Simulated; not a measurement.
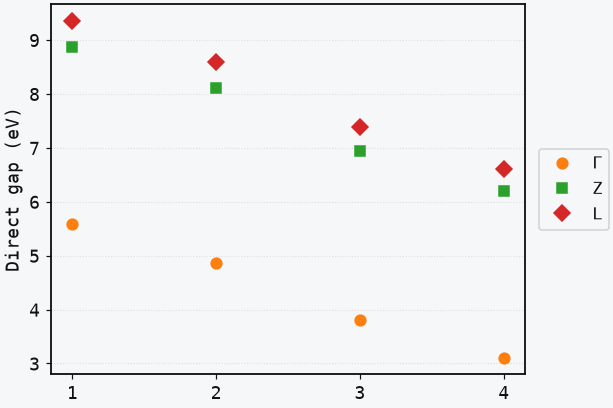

Direct gap at each named k point, by several methods on one cell of corundum-type Ga2O3, space group R-3c (No. 167), 10 atoms in the primitive cell, relaxed with r2SCAN; a = 4.985 Å, c = 13.442 Å (hexagonal axes). All runs are without spin-orbit coupling and carry no moments. In reduced coordinates of the cell that was run, Z is (0.5, 0.5, 0.5) and L is (0.5, 0, 0). The cell is at 9 GPa in PBE. The smallest gap is indirect or lies off these points.

Which column is which method? They are HSE06, r2SCAN, PBE and PBE0.

1 is PBE0; 2 is HSE06; 3 is r2SCAN; 4 is PBE.

| method | program | Γ (eV) | Z (eV) | L (eV) |
| --- | --- | --- | --- | --- |
| PBE | unnamed code | 3.11 | 6.20 | 6.60 |
| r2SCAN | unnamed code | 3.81 | 6.95 | 7.39 |
| HSE06 | unnamed code | 4.87 | 8.11 | 8.59 |
| PBE0 | unnamed code | 5.59 | 8.87 | 9.35 |

Does PBE0 open these direct gaps by one amount over PBE?

The shifts are +2.48 eV at Γ, +2.67 eV at Z and +2.75 eV at L, and at points that aren't plotted +2.79 eV (F), +2.80 eV (B) and +2.76 eV (Q): over the named points that both runs hold, a spread of 0.32 eV on a mean of 2.71 eV, so one shift describes them only roughly.

Settings. PBE: built-in PAW set, 6×6×6 k mesh, 420 eV cutoff, Fermi-Dirac smearing of 0.02 eV. r2SCAN: built-in PAW set, 6×6×6 k mesh, 500 eV cutoff, fixed occupations. HSE06: built-in PAW set, 4×4×4 k mesh, 420 eV cutoff, fixed occupations. PBE0: built-in PAW set, 4×4×4 k mesh, 420 eV cutoff, fixed occupations.

The usual form of Ga2O3 is monoclinic (β). r2SCAN, HSE06 and PBE0: the PAW data sets were made with another functional. LDA, GGA and most meta-GGA functionals understate gaps. PBE0: the k mesh is thin for exact exchange. Over all k points computed the smallest gap is 2.85 eV in PBE, 3.55 eV in r2SCAN, 4.62 eV in HSE06 and 5.34 eV in PBE0, from the valence top at (0, 0.167, −0.167) in reduced coordinates to the conduction bottom at Γ. In reduced coordinates of the cell that was run, F is (0.5, 0.5, 0), B is (0.765, 0.5, 0.235) and Q is (0.632, 0.368, 0).

Wall time of the runs with 10 atoms in the input: PBE band structure, 9.6 s; r2SCAN single point, 14 s; HSE06 single point, 4.1 min; PBE0 single point, 4.5 min. They ran on 4 threads of Intel Xeon at 2.5 GHz (Skylake/Cascade Lake). Launch command: `dft run input.yaml --threads 4 --pin off --max-ram 6451MiB --backend cpu --events-out ev --progress --plain --runs-dir out`. This isn't a like-for-like benchmark. The hosts were shared with other jobs. The program was a development build.
